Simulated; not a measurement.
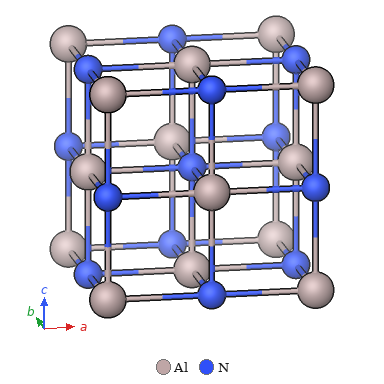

System: AlN, space group Fm-3m (No. 225). The picture shows the conventional cell.

Starting cell:
```
CELL_PARAMETERS angstrom
0.00000 1.97800 1.97800
1.97800 0.00000 1.97800
1.97800 1.97800 0.00000
ATOMIC_POSITIONS crystal
Al 0.00000 0.00000 0.00000
N 0.50000 0.50000 0.50000
```

One of the inputs:
```
crystal:
  lattice:
    - [0.0, 1.978, 1.978]
    - [1.978, 0.0, 1.978]
    - [1.978, 1.978, 0.0]
  atoms:
    - { symbol: Al, position: [0.0, 0.0, 0.0] }
    - { symbol: "N", position: [0.5, 0.5, 0.5] }
kpoints:
  mp_grid: { grid: [12, 12, 12] }
  band_path:
    path:
      - [0.0, 0.0, 0.0]
      - [0.5, 0.0, 0.5]
      - [0.625, 0.25, 0.625]
      - [0.375, 0.375, 0.75]
      - [0.0, 0.0, 0.0]
      - [0.5, 0.5, 0.5]
      - [0.5, 0.25, 0.75]
      - [0.5, 0.0, 0.5]
    npoints: 14
scf:
  occupations: { method: fermi_dirac, width: 0.01 }
hamiltonian:
  xc: lda
  pseudopotentials: { kind: all_electron, lapw: { basis_error: 0.0005 } }
output:
  forces: true
  stress: true
  eigenvalues: true
  fatbands: true
  populations: true
  dos: { projected: true, de: 0.2, e_range: [-14, 8] }
```

Launched with:
```bash
dft run input.yaml --threads 1 --pin off --max-ram 3072MiB --backend cpu --events-out ev --progress --plain --runs-dir out
```

Method: periodic Kohn-Sham DFT of a crystal at fixed atoms, scaled to the stated factor times the given cell, energy less spherical unpolarised free atoms. Level: LDA.

method all-electron LAPW; relativity scalar; k mesh 12×12×12; occupations Fermi–Dirac; smearing width 0.01 eV; basis error target 0.5 (meV/atom); nucleus Gaussian.

V(given) is 7.74 Å³/atom.

Predict the energy less free atoms against V/V(given). The V/V(given) takes the values 0.94, 0.96, 0.98, 0.99, 1.00, 1.01, 1.02, 1.04, 1.06.

A third-order Birch–Murnaghan fit gives V0 = 8.07 Å³/atom, B0 = 276 GPa and B′ = 4.0. The energy less free atoms is −8.0432 eV/atom at V/V(given) 0.94 and −8.1208 eV/atom at 1.06; the lowest computed point is at V/V(given) 1.04 (−8.1227 eV/atom), in a single well.

| V/V(given) | energy less free atoms (eV/atom) |
| --- | --- |
| 0.94 | −8.0432 |
| 0.96 | −8.0730 |
| 0.98 | −8.0951 |
| 0.99 | −8.1036 |
| 1.00 | −8.1104 |
| 1.01 | −8.1156 |
| 1.02 | −8.1194 |
| 1.04 | −8.1227 |
| 1.06 | −8.1208 |

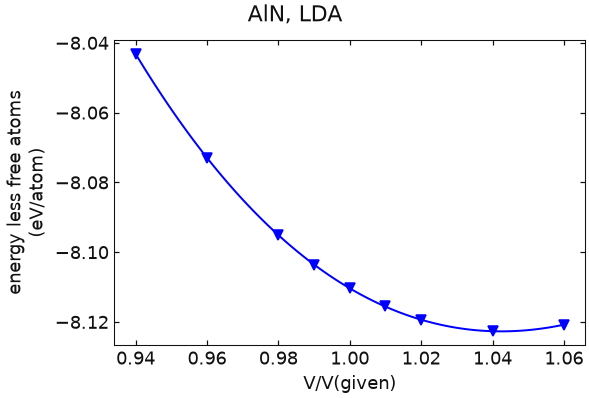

Cost: 9 timed runs behind this (inputs of 2 atoms) took 8.4 to 13 s of wall time each (median 8.9 s), on one thread of Arm Neoverse V2. The hosts were shared, so the times are rough. The program was a development build.
